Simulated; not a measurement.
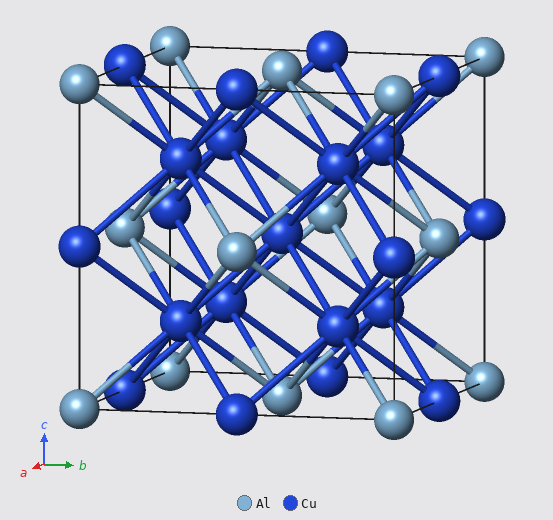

Ball-and-stick representation of a periodic structure, projected slightly off an axis. Lines trace the edges of the conventional unit cell. Cell: a = 5.78 Å, b = 5.78 Å, c = 5.78 Å, α = 90.00°, β = 90.00°, γ = 90.00°.

Starting structure: a structure listed in the Materials Project. Earlier steps of the study may have refined or changed the cell and positions. It was the input of a calculation with the program.

Give a description of the structure.

Answer. Formula: AlCu₃. The symmetry is that of Fm-3m (No. 225), on a face-centred cubic lattice. Among the common structure types it is D0₃ (BiF₃ or Fe₃Al type). In the cell are 4 Al, 12 Cu, which makes 4 formula units. Al is coordinated by eight Cu in a cubic arrangement at about 2.5 Å. Cu takes two kinds of site: 4b with eight Cu in a cubic arrangement at about 2.5 Å; 8c with four Al and four Cu in a cubic arrangement (about 2.5 Å to Al, 2.5 Å to Cu). Some metal-metal contacts may not be counted. The bonds build a three-dimensional framework.

Run with DFT r2SCAN, scalar-relativistic, plane waves, PAW and these settings: a plane-wave cutoff of 500 eV, k-points about 0.16 Å⁻¹ apart, Gaussian smearing of 0.1 eV, no spin polarisation.

Predict the gap.

Answer. No gap: in this calculation bands cross the Fermi level.

Predict the Bader charges.

Answer. Al +1.63 e; Cu -0.74 to -0.15 e.

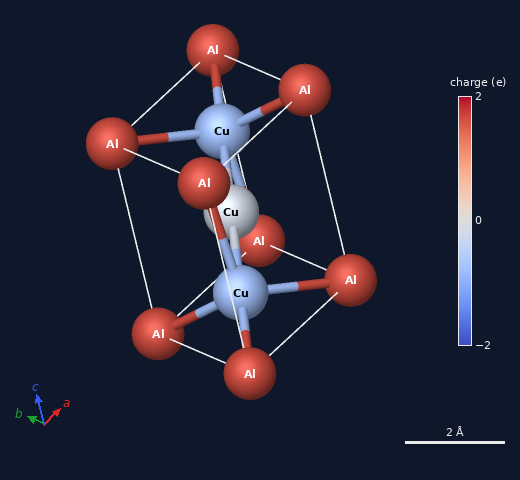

The atoms coloured by those charges. The run's cell of 4 atoms is drawn, so axes and origin can differ from the first picture.

Is this an equilibrium geometry for the method given?

Answer. Yes. All forces vanish to within 0.01 eV/Å. The pressure is 0.0 GPa, close to zero.

Cost: a run of the r2SCAN single point behind this (4 atoms in its input) took 98 s of wall time on one thread of Intel Xeon Platinum 8259CL (Skylake/Cascade Lake), with a peak memory of 0.65 GiB. The command was `dft run input.yaml --threads 1 --pin off --max-ram 2560MiB --backend cpu --events-out ev --progress --plain --runs-dir out`. The host was shared, so the time is rough. The program was a development build.
